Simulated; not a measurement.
```xyz
4
Lattice="2.0698 -2.0698 0.0000 2.0698 2.0698 0.0000 0.0000 0.0000 5.3816" Properties=species:S:1:pos:R:3 pbc="T T T"
Hf    0.0000    0.0000    0.0000
Hf    2.0698    0.0000    2.6908
N     2.0698    0.0000    0.0000
N     0.0000    0.0000    2.6908
```

Space group I4/mmm; computed pressure about 41 GPa in this cell; computed without spin polarisation.

Method: DFT r2SCAN, scalar-relativistic, plane waves, PAW.

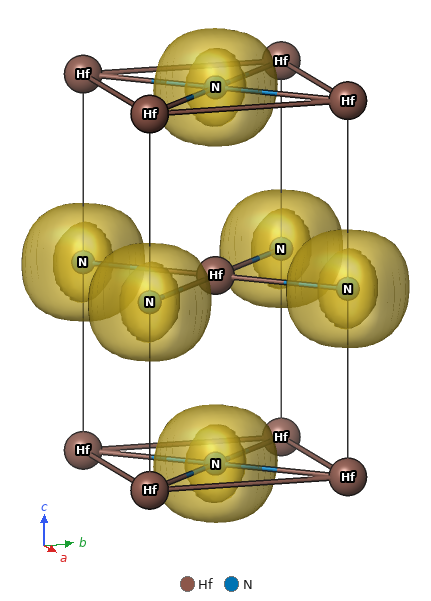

HfN. Isosurface of the electron localisation function at 0.7 (yellow), seen slightly off an axis. Core shells and regions of very low density are left out. Sticks mark near contacts.

In a PAW calculation such maps are meaningful between the atoms, not at the nuclei.

Where are the electrons localised?

The ELF exceeds this value in two regions wrapped around N (the valence shell of each), counted in one cell of 4 atoms. Any copies at cell faces, edges or corners count once.

Values along some short contacts:
Hf–N (2.07 Å): the ELF peaks at about 0.80 in the valence shell of N, 0.6 Å from its nucleus, and drops to about 0.20 between the two atoms (no shared electron pair shows on this line). Hf–Hf (2.93 Å): the ELF is about 0.15 at the midpoint (no shared electron pair shows on this line).

Does the calculation make it a metal, or give it a gap?

It is metallic or semimetallic at this level of theory: no gap opens.

The r2SCAN single point behind this (2 atoms in its input) needed 56 s (wall time) on one thread of AMD EPYC 7R43 (Zen 3), with a peak memory of 0.68 GiB. Launch command: `dft run input.yaml --threads 1 --pin off --max-ram 2560MiB --backend cpu --events-out ev --progress --plain --runs-dir out`. The host was shared, and the program was a development build.
